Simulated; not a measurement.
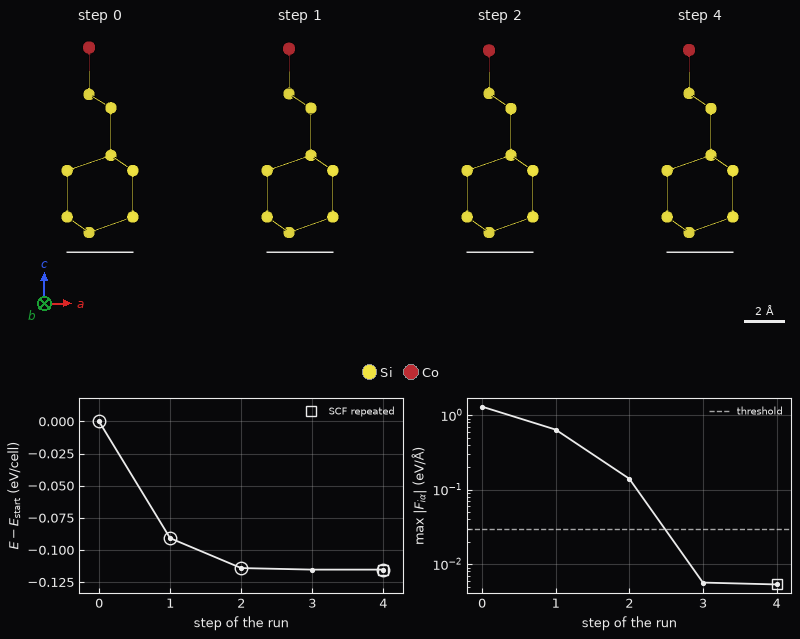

Frames of a constrained relaxation of a slab of composition CoSi₆ (cut from the Fd-3m phase), marked on the history of the run. Style: ball-and-stick. Shown: the 1 × 2 repeat of the cell, outlined in the plane, without the vacuum, along the b axis.

Case: Co put at a top Si site. The slab is the (1 1 1) face of Si with Co on it. 3 atoms are held fixed.

Level of theory: DFT PBEsol, scalar-relativistic, plane waves, PAW.

Input
```yaml
crystal:
  lattice:
    - [3.8417168264, 0.0, 0.0]
    - [-1.9208584132, 3.3270243658, 0.0]
    - [0.0, 0.0, 26.0576844708]
  atoms:
    - { symbol: Si, position: [0.3333333333, 0.6666666667, 0.3261993601] }
    - { symbol: Si, position: [0.0, 0.0, 0.3562936366] }
    - { symbol: Si, position: [0.0, 0.0, 0.4465764664] }
    - { symbol: Si, position: [0.6666666667, 0.3333333333, 0.4759187092] }
    - { symbol: Si, position: [0.6666666667, 0.3333333333, 0.5684833002] }
    - { symbol: Si, position: [0.3333333333, 0.6666666667, 0.5943515514] }
    - { symbol: Co, position: [0.3333333333, 0.6666666667, 0.6856873722], spin: 3.0 }
basis:
  ecutwfc: 420
kpoints:
  mp_grid: { grid: [9, 9, 1] }
hamiltonian:
  xc: pbesol
scf:
  occupations: { method: gaussian, width: 0.05 }
output:
  forces: true
  eigenvalues: true
  populations: true
  write_density: true
  write_potential: true
  elf: true
  volumetric_format: npy
magnetization:
  spin_polarized: true
relax:
  adjacent_minimum: "off"
  f_tol: 0.03
  max_steps: 70
  constraints: [{ sites: [0, 1, 2] }]
efield:
  axis: 3
  dipole_correction: true
  ramp_width: 0.04
```

Launched with:
```bash
dft run input.yaml --threads 1 --pin off --max-ram 2560MiB --backend cpu --events-out ev --progress --plain --runs-dir out
```

> What happens along the run?

Over 3 accepted moves (4 points after the start) the energy falls by 0.115 eV per cell of the calculation. The largest force component left free by the constraints goes from 1.3 to 0.0053 eV/Å. 1 step only repeated the SCF at the same geometry. The largest move is that of Co7, 0.12 Å along the normal (−c). By element the largest moves are Co 0.12 Å, Si 0.05 Å. The cell doesn't change. Some distances before and after: Si6–Co7 2.380 → 2.204 Å, Si4–Si5 2.412 → 2.369 Å, Si5–Si6 2.318 → 2.345 Å. Among the angles between lasting bonds that change: Si4–Si5–Si6 106.9° → 108.9°, Si5–Si6–Co7 106.9° → 108.9°. Cost: 2.3 min on 1 thread of Intel(R) Xeon(R) Platinum 8375C CPU @ 2.90GHz (Ice Lake), with other jobs on the host, peak memory 0.68 GiB. From step 0 to 1: Co7 moves most (0.06 Å), energy −90.8 meV per cell of the calculation. From step 1 to 2: Co7 moves most (0.08 Å), energy −23.3 meV per cell of the calculation. From step 2 to 4: Co7 moves most (0.02 Å), energy −1.2 meV per cell of the calculation.

```csv
step,"E − E(0), meV/atom","largest force component, eV/Å",note
0,0.00,1.3017,
1,-12.97,0.6397,
2,-16.29,0.1402,
3,-16.46,0.0057,
4,-16.46,0.0053,"same geometry, SCF repeated"
```

Limits of the set-up: the periodic images lie only 3.8 Å apart, so the values are limited by the cell's size.
